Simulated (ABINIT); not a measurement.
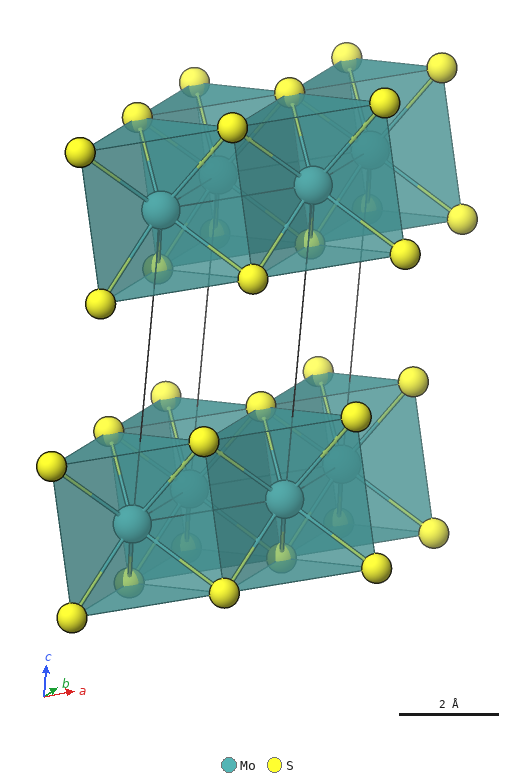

Fig. 1: The structure (polyhedral view of the reduced cell, seen slightly off an axis; polyhedra are completed across the faces of the cell). An atom can appear more than once, as a periodic image.

MoS$_{2}$: single-point calculation

MoS$_{2}$ (P1, 3 atoms in the cell), computed with Kohn-Sham DFT of a periodic cell, LDA, SPMS NC PBE v1.0, no spin polarisation (ABINIT 10.8.3).

The structure derives from an entry of the Crystallography Open Database.

Log:
```
.Version 10.8.3 of ABINIT
 Symmetries : space group P1 (#  1); Bravais aP (primitive triclinic)
================================================================================
 Values of the parameters that define the memory need of the present run
     intxc =       0    ionmov =       0      iscf =       7    lmnmax =       6
     lnmax =       6     mgfft =      54  mpssoang =       3    mqgrid =    3001
     natom =       3  nloc_mem =       1    nspden =       1   nspinor =       1
    nsppol =       1      nsym =       1    n1xccc =    2501    ntypat =       2
    occopt =       6   xclevel =       1
       mpw =        1785          nfft =      157464          nkpt =          63
================================================================================
================================================================================

--------------------------------------------------------------------------------
------------- Echo of variables that govern the present computation ------------
--------------------------------------------------------------------------------
 -outvars: echo values of preprocessed input variables --------
            acell      1.8897261259E+00  1.8897261259E+00  1.8897261259E+00 Bohr
              amu      9.59400000E+01  3.20660000E+01
          chkprim           0
      chksymtnons           0
             ecut      2.20000000E+01 Hartree
                       outvar_i_n : Printing only first  50 k-points.
              ixc           7
                       outvar_i_n : Printing only first  50 k-points.
         kptrlatt        5    0    0      0    5    0      0    0    5
          kptrlen      2.98576728E+01
            natom           3
            nband          17
            ngfft          54      54      54
             nkpt          63
            nstep         100
             nsym           1
           ntypat           2
                       prtocc : prtvol=0, do not print more k-points.
           occopt           6
           prtden           0
        prtebands           0
           prteig           0
            prtwf           0
            rprim      1.5800000000E+00  9.1221342530E-01  6.1500000000E+00
                      -1.5800000000E+00  9.1221342530E-01  6.1500000000E+00
                       0.0000000000E+00 -1.8244268506E+00  6.1500000000E+00
          spgroup           1
           tolsym      1.00000000E-06
           tolvrs      1.00000000E-10
           tsmear      3.67493000E-03 Hartree
            typat      1  2  2
                       outvars : Printing only first  50 k-points.
           xangst      1.0162560000E-02 -8.0566689722E-03 -1.2140100000E-02
                      -5.9938880000E-02 -3.7951727346E-02  7.7438524500E+00
                      -3.0731000000E-03 -3.1638298230E-02  4.5894559500E+00
            xcart      1.9204455138E-02 -1.5224897845E-02 -2.2941464141E-02
                      -1.1326806749E-01 -7.1718370689E-02  1.4633760290E+01
                      -5.8073173575E-03 -5.9787718744E-02  8.6728148124E+00
             xred      1.0860000000E-03 -5.3460000000E-03  2.2860000000E-03
                       3.9381900000E-01  4.3175500000E-01  4.3358900000E-01
                       2.4199800000E-01  2.4394300000E-01  2.6031200000E-01
            znucl       42.00000   16.00000

================================================================================

 chkinp: Checking input parameters for consistency.

================================================================================
== DATASET  1 ==================================================================

--- !DatasetInfo
iteration_state: {dtset: 1, }
dimensions: {natom: 3, nkpt: 63, mband: 17, nsppol: 1, nspinor: 1, nspden: 1, mpw: 1785, }
cutoff_energies: {ecut:  22.0, pawecutdg:  -1.0, }
electrons: {nelect:   2.60000000E+01, charge:   0.00000000E+00, occopt:   6.00000000E+00, tsmear:   3.67493000E-03, }
meta: {optdriver: 0, ionmov: 0, optcell: 0, iscf: 7, paral_kgb: 0, }
...

 Exchange-correlation functional for the present dataset will be:
  LDA: Perdew-Wang 92 LSD fit to Ceperley-Alder data - ixc=7
  J.P.Perdew and Y.Wang, PRB 45, 13244 (1992)

 Real(R)+Recip(G) space primitive vectors, cartesian coordinates (Bohr,Bohr^-1):
 R(1)=  2.9857673  1.7238335 11.6218157  G(1)=  0.1674611  0.0966837  0.0286817
 R(2)= -2.9857673  1.7238335 11.6218157  G(2)= -0.1674611  0.0966837  0.0286817
 R(3)=  0.0000000 -3.4476671 11.6218157  G(3)=  0.0000000 -0.1933675  0.0286817
 Unit cell volume ucvol=  3.5890253E+02 bohr^3
 Angles (23,13,12)=  2.85174998E+01  2.85174998E+01  2.85174998E+01 degrees

 getcut: wavevector=  0.0000  0.0000  0.0000  ngfft=  54  54  54
         ecut(hartree)=     22.000   => boxcut(ratio)=   2.11039

--- Pseudopotential description ------------------------------------------------
- pspini: atom type   1  psp file is ./42_Mo_14_2.0_2.6_pbe_n_v1.0.psp8
    8   11    2    4       600   0.00000      pspcod,pspxc,lmax,lloc,mmax,r2well
    5.99000000000000    3.00000000000000    0.00000000000000   rchrg,fchrg,qchrg
     nproj     2     2     2
     extension_switch     1

- pspini: atom type   2  psp file is ./16_S_6_1.8_1.9_pbe_n_v1.0.psp8
    8   11    2    4       600   0.00000      pspcod,pspxc,lmax,lloc,mmax,r2well
    5.99000000000000    6.00000000000000    0.00000000000000   rchrg,fchrg,qchrg
     nproj     2     2     2
     extension_switch     1

   7.48972727E+02                                ecore*ucvol(ha*bohr**3)
--------------------------------------------------------------------------------

================================================================================

--- !BeginCycle
iteration_state: {dtset: 1, }
solver: {iscf: 7, nstep: 100, nline: 4, wfoptalg: 0, }
tolerances: {tolvrs: 1.00E-10, }
...

     iter   Etot(hartree)      deltaE(h)  residm     vres2
 ETOT  1  -91.850378615753    -9.185E+01 9.313E-02 2.529E+03
 ETOT  2  -91.046363537041     8.040E-01 5.867E-02 2.217E+04
 ETOT  3  -92.062775028784    -1.016E+00 4.418E-03 1.184E+01
 ETOT  4  -92.063588330255    -8.133E-04 3.789E-04 3.330E+00
 ETOT  5  -92.063742856084    -1.545E-04 2.326E-05 1.205E+00
 ETOT  6  -92.063776433279    -3.358E-05 1.344E-05 2.155E-01
 ETOT  7  -92.063783846333    -7.413E-06 1.150E-06 2.751E-03
 ETOT  8  -92.063783929110    -8.278E-08 6.343E-07 4.372E-05
 ETOT  9  -92.063783930609    -1.498E-09 7.877E-08 9.554E-07
 ETOT 10  -92.063783930641    -3.220E-11 4.018E-08 1.344E-07
 ETOT 11  -92.063783930645    -4.363E-12 5.718E-09 4.807E-10
 ETOT 12  -92.063783930646    -5.400E-13 2.930E-09 5.030E-11

 At SCF step   12       vres2   =  5.03E-11 < tolvrs=  1.00E-10 =>converged.

 Cartesian components of stress tensor (hartree/bohr^3)
  sigma(1 1)=  1.64704250E-04  sigma(3 2)= -6.70266990E-07
  sigma(2 2)=  1.32680833E-04  sigma(3 1)= -7.04760163E-05
  sigma(3 3)=  1.87670464E-04  sigma(2 1)=  2.24644262E-05

--- !ResultsGS
iteration_state: {dtset: 1, }
comment   : Summary of ground state results
lattice_vectors:
- [  2.9857673,   1.7238335,  11.6218157, ]
- [ -2.9857673,   1.7238335,  11.6218157, ]
- [  0.0000000,  -3.4476671,  11.6218157, ]
lattice_lengths: [  12.12242,   12.12242,   12.12242, ]
lattice_angles: [ 28.517,  28.517,  28.517, ] # degrees, (23, 13, 12)
lattice_volume:   3.5890253E+02
convergence: {deltae: -5.400E-13, res2:  5.030E-11, residm:  2.930E-09, diffor: null, }
etotal    :  -9.20637839E+01
entropy   :   0.00000000E+00
fermie    :   3.51298068E-01
cartesian_stress_tensor: # hartree/bohr^3
- [  1.64704250E-04,   2.24644262E-05,  -7.04760163E-05, ]
- [  2.24644262E-05,   1.32680833E-04,  -6.70266990E-07, ]
- [ -7.04760163E-05,  -6.70266990E-07,   1.87670464E-04, ]
pressure_GPa:  -4.7569E+00
xred      :
- [  1.0860E-03,  -5.3460E-03,   2.2860E-03, Mo]
- [  3.9382E-01,   4.3175E-01,   4.3359E-01,  S]
- [  2.4200E-01,   2.4394E-01,   2.6031E-01,  S]
cartesian_forces: # hartree/bohr
- [ -1.49770327E-02,  -9.83234609E-03,   1.47558024E-02, ]
- [  1.18339688E-02,   4.88187369E-03,  -1.63233391E-02, ]
- [  3.14306395E-03,   4.95047240E-03,   1.56753676E-03, ]
force_length_stats: {min:   6.06985992E-03, max:   2.32103477E-02, mean:   1.66748433E-02, }
...

 Integrated electronic density in atomic spheres:
 ------------------------------------------------
 Atom  Sphere_radius  Integrated_density
    1        2.00000         10.48262678
    2        2.00000          3.88405749
    3        2.00000          3.91281603
================================================================================

 ----iterations are completed or convergence reached----

 Mean square residual over all n,k,spin=   68.649E-13; max=  29.304E-10
 reduced coordinates (array xred) for    3 atoms
       0.001086000000     -0.005346000000      0.002286000000
       0.393819000000      0.431755000000      0.433589000000
       0.241998000000      0.243943000000      0.260312000000
 rms dE/dt=  1.5145E-01; max dE/dt=  2.1662E-01; dE/dt below (all hartree)
    1      -0.109821900295     -0.199257781183     -0.205387826896
    2       0.145957876950      0.216624817839      0.206537958003
    3      -0.036135818426     -0.017366915924     -0.001149998265

 cartesian coordinates (angstrom) at end:
    1      0.01016256000000    -0.00805666897225    -0.01214010000000
    2     -0.05993888000000    -0.03795172734618     7.74385245000000
    3     -0.00307310000000    -0.03163829822968     4.58945595000000

 cartesian forces (hartree/bohr) at end:
    1     -0.01497703270791    -0.00983234608590     0.01475580236509
    2      0.01183396875684     0.00488187368509    -0.01632333912567
    3      0.00314306395106     0.00495047240081     0.00156753676057
 frms,max,avg= 1.0571925E-02 1.6323339E-02  -2.093E-09 -4.278E-10 -3.937E-09 h/b

 cartesian forces (eV/Angstrom) at end:
    1     -0.77014998702336    -0.50559956422273     0.75877386539968
    2      0.60852714033982     0.25103603821581    -0.83937984652821
    3      0.16162284668354     0.25456352600692     0.08060598112853
 frms,max,avg= 5.4363023E-01 8.3937985E-01  -1.076E-07 -2.200E-08 -2.025E-07 e/A
 length scales=  1.889726125908  1.889726125908  1.889726125908 bohr
              =  1.000000000000  1.000000000000  1.000000000000 angstroms
 Fermi (or HOMO) energy (hartree) =   0.35130   Average Vxc (hartree)=  -0.41650
 Eigenvalues (hartree) for nkpt=  63  k points:
 kpt#   1, nband= 17, wtk=  0.00800, kpt=  0.0000  0.0000  0.0000 (reduced coord)
  -1.92833   -0.98022   -0.97111   -0.97053   -0.22635   -0.16431    0.06804    0.20359
   0.20757    0.23891    0.25439    0.27353    0.28545    0.39043    0.40710    0.41285
   0.41888
      occupation numbers for kpt#   1
   2.00000    2.00000    2.00000    2.00000    2.00000    2.00000    2.00000    2.00000
   2.00000    2.00000    2.00000    2.00000    2.00000    0.00000    0.00000    0.00000
   0.00000
 prteigrs : prtvol=0 or 1, do not print more k-points.

--- !EnergyTerms
iteration_state     : {dtset: 1, }
comment             : Components of total free energy in Hartree
kinetic             :  2.85697172175361E+01
hartree             :  2.63677630311886E+01
xc                  : -1.63408234474689E+01
Ewald energy        : -6.04478178920358E+01
psp_core            :  2.08684161700827E+00
local_psp           : -8.71587728141227E+01
non_local_psp       :  1.48592975573176E+01
internal            : -9.20637947305768E+01
'-kT*entropy'       :  1.07999311070598E-05
total_energy        : -9.20637839306457E+01
total_energy_eV     : -2.50518318380334E+03
band_energy         : -7.67337699725872E+00
...

 Cartesian components of stress tensor (hartree/bohr^3)
  sigma(1 1)=  1.64704250E-04  sigma(3 2)= -6.70266990E-07
  sigma(2 2)=  1.32680833E-04  sigma(3 1)= -7.04760163E-05
  sigma(3 3)=  1.87670464E-04  sigma(2 1)=  2.24644262E-05

-Cartesian components of stress tensor (GPa)         [Pressure= -4.7569E+00 GPa]
- sigma(1 1)=  4.84576634E+00  sigma(3 2)= -1.97199357E-02
- sigma(2 2)=  3.90360487E+00  sigma(3 1)= -2.07347598E+00
- sigma(3 3)=  5.52145567E+00  sigma(2 1)=  6.60926238E-01

== END DATASET(S) ==============================================================
================================================================================

 -outvars: echo values of variables after computation  --------
            acell      1.8897261259E+00  1.8897261259E+00  1.8897261259E+00 Bohr
           etotal     -9.2063783931E+01
            fcart     -1.4977032708E-02 -9.8323460859E-03  1.4755802365E-02
                       1.1833968757E-02  4.8818736851E-03 -1.6323339126E-02
                       3.1430639511E-03  4.9504724008E-03  1.5675367606E-03
            rprim      1.5800000000E+00  9.1221342530E-01  6.1500000000E+00
                      -1.5800000000E+00  9.1221342530E-01  6.1500000000E+00
                       0.0000000000E+00 -1.8244268506E+00  6.1500000000E+00
           strten      1.6470425026E-04  1.3268083275E-04  1.8767046362E-04
                      -6.7026698980E-07 -7.0476016254E-05  2.2464426224E-05
           xangst      1.0162560000E-02 -8.0566689722E-03 -1.2140100000E-02
                      -5.9938880000E-02 -3.7951727346E-02  7.7438524500E+00
                      -3.0731000000E-03 -3.1638298230E-02  4.5894559500E+00
             xred      1.0860000000E-03 -5.3460000000E-03  2.2860000000E-03
                       3.9381900000E-01  4.3175500000E-01  4.3358900000E-01
                       2.4199800000E-01  2.4394300000E-01  2.6031200000E-01
 Calculation completed.
```

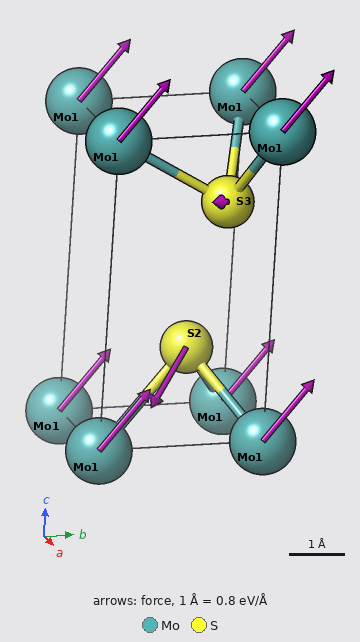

Fig. 2: Forces on the atoms as pink arrows (ball-and-stick view of the reduced cell, seen slightly off an axis; atoms are numbered from 1 in the order of the input). The largest act on Mo1 (1.19 eV/Å); S2 (1.07 eV/Å). The geometry is not a stationary point of this energy.

The run was set up as follows.

The input:
```
# Pseudopotentials
pp_dirpath "./"
pseudos "42_Mo_14_2.0_2.6_pbe_n_v1.0.psp8, 16_S_6_1.8_1.9_pbe_n_v1.0.psp8"

# Structure
acell 3*1.0 Angstrom
rprim
     1.5800000000     0.9122134253     6.1500000000
    -1.5800000000     0.9122134253     6.1500000000
     0.0000000000    -1.8244268506     6.1500000000
ntypat 2
znucl 42 16
natom 3
typat 1 2 2
xred
     0.0010860000    -0.0053460000     0.0022860000
     0.3938190000     0.4317550000     0.4335890000
     0.2419980000     0.2439430000     0.2603120000
chkprim 0
chksymtnons 0
tolsym 1.0e-6

# Plane-wave basis
ecut 598.650497 eV

# k points
kptopt 1
ngkpt 5 5 5
nshiftk 1
shiftk 0.0 0.0 0.0

# Exchange and correlation
ixc 7

# Bands and occupations
nband 17
occopt 6
tsmear 0.00367493

# SCF cycle
nstep 100
tolvrs 1.0e-10

# Output
iomode 3
prtwf 0
prtden 0
prteig 0
prtebands 0
```

Run as:
```bash
abinit run.abi > log 2>&1
```

Summary:

```csv
quantity,value
outcome,converged
space group (tolerance 0.01 Å),P1 (1)
electrons treated,26
free energy,−2505.1832 eV
Fermi energy,9.559 eV
gap on the k-point mesh,0.86 eV
pressure,−4.76 GPa
largest force (length of the vector),1.194 eV/Å
hardware,"1 thread of Arm Neoverse V1, 24 GiB of memory available, shared host"
wall time,3.7 min
peak memory,0.11 GiB
```
